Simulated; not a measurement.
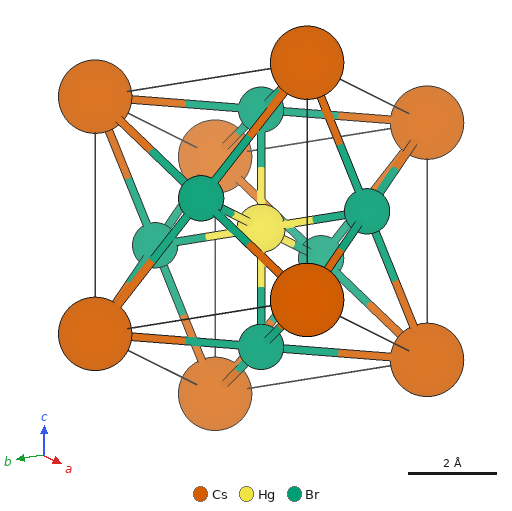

This ball-and-stick model is shown from a general direction. The frame is the unit cell; atoms at its boundary are shown with their periodic copies.

Notes on the structure:

Its composition is CsHgBr3. Strictly the space group is P4/mmm (No. 123, within 0.01 Å). It is a distorted form of a primitive cubic structure, space group Pm-3m (No. 221) within 0.25 Å: cubic perovskite. Counting shared atoms by their share gives 1 Cs, 1 Hg, 3 Br, or 5 atoms. The coordination shell of Cs holds twelve Br in a cuboctahedral arrangement at about 4.0 Å. The coordination shell of Hg holds six Br in an octahedral arrangement at about 2.8 Å. Br bonds to four Cs and two Hg in a distorted octahedral arrangement (about 4.0 Å to Cs, 2.8 Å to Hg). The bonds build a three-dimensional framework.

The structure comes from a structure as deposited in the Crystallography Open Database. The cell was then strained or its atoms displaced on purpose. It was run through an electronic-structure code as a DFT input.

Cost: the PBEsol single point behind this (5 atoms in its input) took 35 s of wall time on one thread of Arm Neoverse V1, with a peak memory of 0.58 GiB. The host was shared with other jobs. The program was a development build.
